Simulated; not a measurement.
# SnS2: what the fields show

```yaml
crystal:
  lattice:
    - [3.66974, 0.00000, 0.00000]
    - [-1.83487, 3.17809, 0.00000]
    - [0.00000, 0.00000, 5.79992]
  atoms:
    - { symbol: Sn, position: [0.00000, 0.00000, 0.00000] }
    - { symbol: S, position: [0.66667, 0.33333, 0.26132] }
    - { symbol: S, position: [0.33333, 0.66667, 0.75161] }
```

Space group P3m1; changed on purpose from its base cell (all S atoms moved +0.037 Å, as atom 2 along Cartesian [0 0 1]); not relaxed (largest force 0.6 eV/Å).

Level of theory: DFT PBE+D3(BJ), scalar-relativistic, plane waves, PAW.

Core electrons are frozen (PAW), and the valence fields are smoothed inside the atomic spheres.

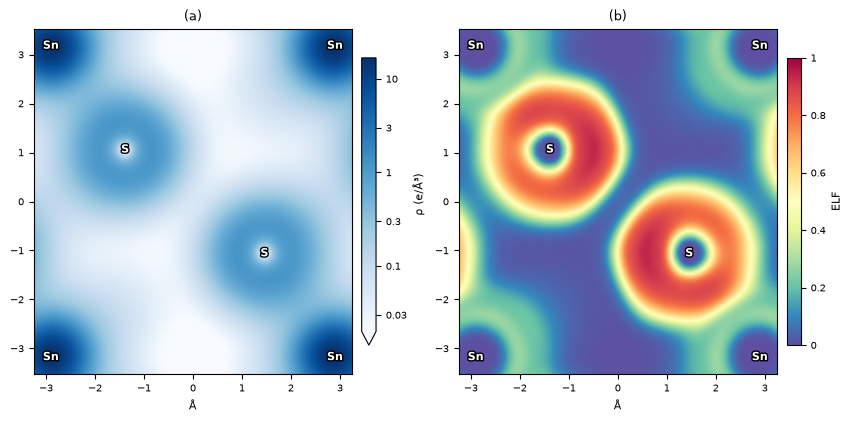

Figure 1. (a) valence pseudo-density; (b) ELF on the (110) plane of the conventional cell.

> Read the bonding off the picture.

- Atoms in the plane: Sn and S.
- Sn–S (2.56 Å): the density is about 0.45 e/Å³ at the midpoint; the ELF peaks at about 0.90 in the valence shell of S, 0.8 Å from its nucleus, and is about 0.55 at the midpoint.
- Sn–S (2.61 Å): ρ at the midpoint is about 0.42 e/Å³; the ELF peaks at about 0.85 in the valence shell of S, 0.8 Å from its nucleus, and is about 0.55 at the midpoint.
- Between the atoms the lowest density in this plane is 0.01 e/Å³.
- The ELF also peaks beside S, away from the bonds: lone-pair regions.

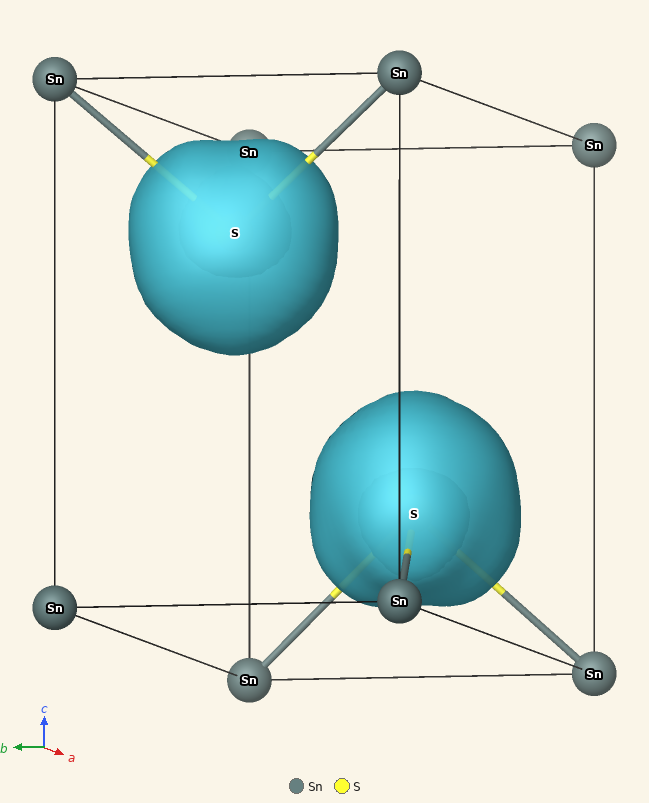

Figure 2. Isosurface of the electron localisation function at 0.75 (cyan), seen at an oblique angle. Core shells and regions of very low density are left out. Sticks mark near contacts.

> Describe the localisation domains.

The ELF exceeds this value in two regions wrapped around S (the valence shell of each), counted in one cell of 3 atoms. Any copies at cell faces, edges or corners count once.

> Does the calculation make it a metal, or give it a gap?

It is gapped, with a Kohn–Sham gap of 1.2 eV at the computed k-points (the band edges may lie off the mesh, which would make the gap smaller).

The PBE+D3(BJ) single point behind this (3 atoms in its input) needed 13 s of wall time on one thread of Intel Xeon Platinum 8259CL (Skylake/Cascade Lake), with a peak memory of 0.48 GiB. Command: `dft run input.yaml --threads 1 --pin off --max-ram 2560MiB --backend cpu --events-out ev --progress --plain --runs-dir out`. The host was shared with other jobs. The program was a development build.
